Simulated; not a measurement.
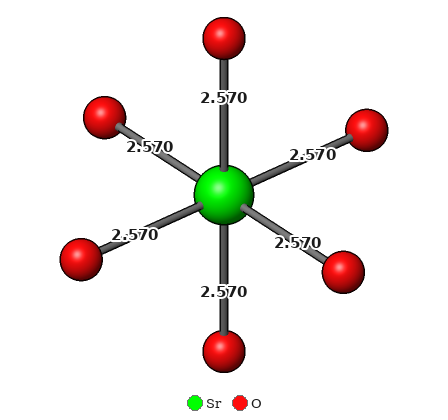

The surroundings of site Sr1 (at 0.000, 0.000, 0.000) in SrO (Fm-3m, No. 225), with bond lengths in Å.

Source of the atomic positions: a calculation's input that goes back to an entry of the Crystallography Open Database (an earlier step may have relaxed or displaced it).

```xyz
8
Lattice="5.1396 0.0000 0.0000 0.0000 5.1396 0.0000 0.0000 0.0000 5.1396" Properties=species:S:1:pos:R:3 pbc="T T T"
Sr    0.0000    0.0000    0.0000
O     2.5698    0.0000    0.0000
Sr    0.0000    2.5698    2.5698
O     2.5698    2.5698    2.5698
Sr    2.5698    0.0000    2.5698
O     0.0000    0.0000    2.5698
Sr    2.5698    2.5698    0.0000
O     0.0000    2.5698    0.0000
```

Bond valence s = exp((R0 − d)/b), R0 fitted to published crystal structures with b = 0.37 Å; R0 in Å: Sr2+–O 2.105.

Calculate the bond-valence sum of Sr1 from the bonds drawn.

6 × 0.285 = 1.71 v.u., against a formal valence of 2: underbonded (bonds long for this ion) by 0.29.

And over the whole structure?

| site | x, y, z | formal valence | bond-valence sum | difference |
| --- | --- | --- | --- | --- |
| Sr1 | 0.000, 0.000, 0.000 | +2 | 1.72 | -0.28 |
| O1 | 0.500, 0.000, 0.000 | −2 | 1.72 | -0.28 |

These sums include all anions within 5 Å. The global instability index (root mean square of the differences over all atoms) is 0.28 v.u.: above 0.2, which by the usual rule of thumb marks a strained structure, or a parameter that doesn't suit the bond. The cell was not relaxed for this table, and a volume that is off by a few per cent shifts all sums together.

Timing: the LDA single point behind this (2 atoms in its input) took 0.77 s of wall time on one thread (processor not recorded). The program was a development build.
